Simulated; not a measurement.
System: Sb.

Input

```
crystal:
  lattice:
    - [0.0, 2.3553276627, 2.3553276627]
    - [2.3553276627, 0.0, 2.3553276627]
    - [2.3553276627, 2.3553276627, 0.0]
  atoms:
    - { symbol: Sb, position: [0.0, 0.0, 0.0] }
hamiltonian:
  xc: r2scan
  pseudopotentials: { kind: paw }
kpoints:
  mp_grid: { grid: [10, 10, 10] }
scf:
  occupations: { method: fermi_dirac, width: 0.05 }
output:
  forces: true
  stress: true
  eigenvalues: true
  write_density: true
  write_potential: true
  elf: true
  volumetric_format: npy
```

Run with:

```sh
dft run input.yaml --threads 2 --pin off --max-ram 5632MiB --backend cpu --events-out ev --progress --plain --runs-dir out
```

Below, planes, directions and counts refer to the conventional cell (a = 4.71 Å, b = 4.71 Å, c = 4.71 Å, α = 90.00°, β = 90.00°, γ = 90.00°).

Space group Fm-3m; a cell that goes back to a database of computed crystals (as listed there, or changed since), not necessarily the ambient phase; computed pressure about 2 GPa in this cell.

All numbers below come from an electronic-structure code, Kohn-Sham DFT of a periodic cell, r2SCAN, built-in PAW.

### What can the converged valence pseudo-density and electron localisation function tell about the bonding?

Sb–Sb (3.33 Å): ρ is about 0.17 e/Å³ halfway; the ELF is about 0.35 at the midpoint.

### Metal or insulator at this level of theory?

It is metallic or semimetallic at this level of theory: no gap opens.

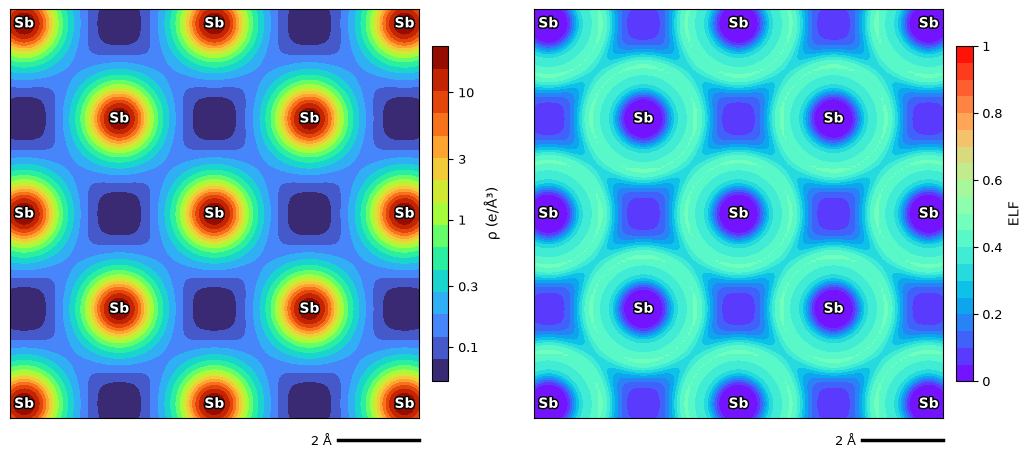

Computed valence pseudo-density and electron localisation function on the (010) plane of the conventional cell, in this order. 

Core electrons are frozen (PAW), and the valence fields are smoothed inside the atomic spheres.

Time and hardware: the r2SCAN single point behind this took 1.5 s (wall time) on 2 threads of Arm Neoverse V1, with a peak memory of 0.34 GiB. The host was shared with other jobs. The program was a development build.
